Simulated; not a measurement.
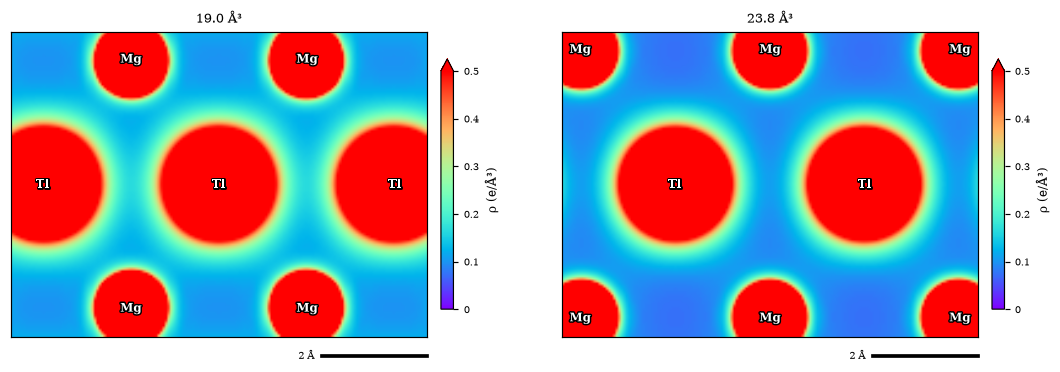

MgTl. The valence charge density (pseudo) of cells scaled evenly to different volumes (given per atom above each panel), on the (011) plane of each (indices in the axes of the cell below), at one length scale and on one colour scale.

Computed without spin polarisation.

All numbers below come from an electronic-structure code, DFT PBEsol, scalar-relativistic, plane waves, PAW.

The density is the valence pseudo-density of a PAW calculation; it isn't the true density close to the nuclei.

The largest cell:

```
Mg Tl
1.0
     3.62248    0.00000    0.00000
     0.00000    3.62248    0.00000
     0.00000    0.00000    3.62248
Mg Tl
1 1
Direct
  0.00000 0.00000 0.00000
  0.50000 0.50000 0.50000
```

| volume (Å³/atom) | Mg–Tl contact in the plane (Å) | ρ at its midpoint (e/Å³) | pressure (GPa) | 
| --- | --- | --- | --- |
| 18.99 | 2.911 | 0.206 | 15.1 | 
| 20.57 | 2.990 | ? | ? | 
| 23.77 | 3.137 | 0.146 | 0.0 | 

**Estimate the missing row, and compare with the calculation.**

Over the known rows ln ρ falls by 1.52 per Å of Mg–Tl distance (the line through the two), which gives 0.183 e/Å³ at 2.990 Å; the calculation gives 0.182 e/Å³. For the pressure, a straight line in volume between the neighbouring rows gives 10.1 GPa; the calculation gives 8.0, lower because pressure rises ever faster on compression.

Timing: 3 timed runs behind this (inputs of 2 atoms) needed 6.5 to 15 s of wall time each, on one thread of Arm Neoverse V1. Among them: PBEsol cell relaxation, 15 s. Launch command: `dft run input.yaml --threads 1 --pin off --max-ram 2560MiB --backend cpu --events-out ev --progress --plain --runs-dir out`. The hosts were shared with other jobs. The program was a development build.
